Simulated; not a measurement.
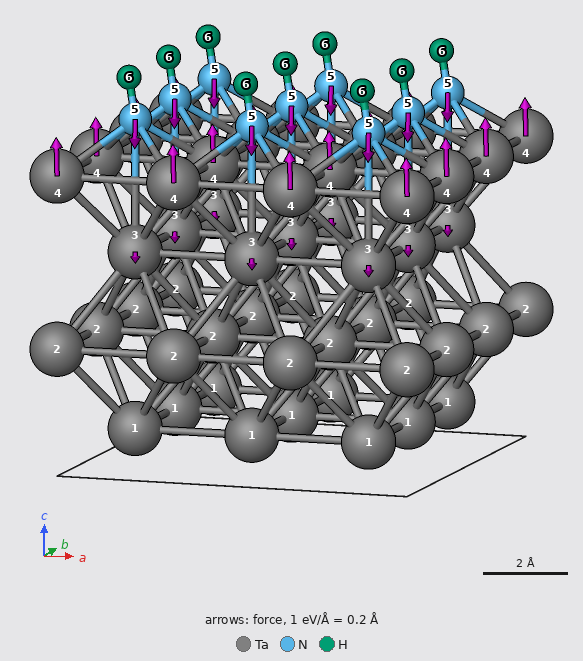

Starting geometry of a slab of composition Ta₄HN (cut from the Fm-3m phase) with the computed forces as purple arrows. The picture is a ball-and-stick view of the 3 × 3 repeat of the cell, outlined in the plane, without the vacuum, seen slightly off an axis.

Case: NH put over a Ta atom of a lower plane. The slab is the (1 0 0) face of Ta with NH on it. 2 atoms are held fixed.

The calculation used an electronic-structure code, DFT PBEsol, scalar-relativistic, plane waves, PAW. Settings: plane-wave cutoff 420 eV; k-point mesh 10 × 10 × 1; occupations gaussian; smearing width 0.1 eV; no spin polarisation; dipole correction; atoms relaxed in a fixed cell; force threshold 0.03 eV/Å; at most 70 steps.

Q: What follows when this structure is relaxed?

A: It isn't relaxed: the largest force vector, on Ta4, is 4.79 eV/Å. The final displacements follow the starting forces only in part (cosine between the two patterns 0.74). The largest move is that of H6, 0.24 Å at 40° to the normal (−c side). By element the largest moves are H 0.24 Å, N 0.23 Å, Ta 0.20 Å. The cell doesn't change. Some distances before and after: Ta3–N5 3.223 → 3.034 Å, Ta4–N5 2.418 → 2.230 Å, Ta3–Ta4 2.894 → 3.080 Å, Ta3–Ta4 (another image) 2.894 → 3.058 Å. Among the angles between lasting bonds that change: Ta4–N5–H6 130.7° → 111.2°, Ta4–N5–Ta4 119.4° → 138.5°, Ta4–N5–H6 124.0° → 110.9°. The energy falls by 0.940 eV per cell of the calculation in 4 geometry steps. Largest force component left free by the constraints: 4.8 eV/Å at the start, 0.014 eV/Å at the end.

Limits of the set-up: the periodic images lie only 3.0 Å apart, so the values are limited by the cell's size.

Cost: the PBEsol relaxation behind this (6 atoms in its input) needed 49 s on 2 threads of Intel Xeon 6975P-C (Granite Rapids), with a peak memory of 0.69 GiB. Command: `dft run input.yaml --threads 2 --pin off --max-ram 5120MiB --backend cpu --events-out ev --progress --plain --runs-dir out`. The host was shared, and the program was a development build.
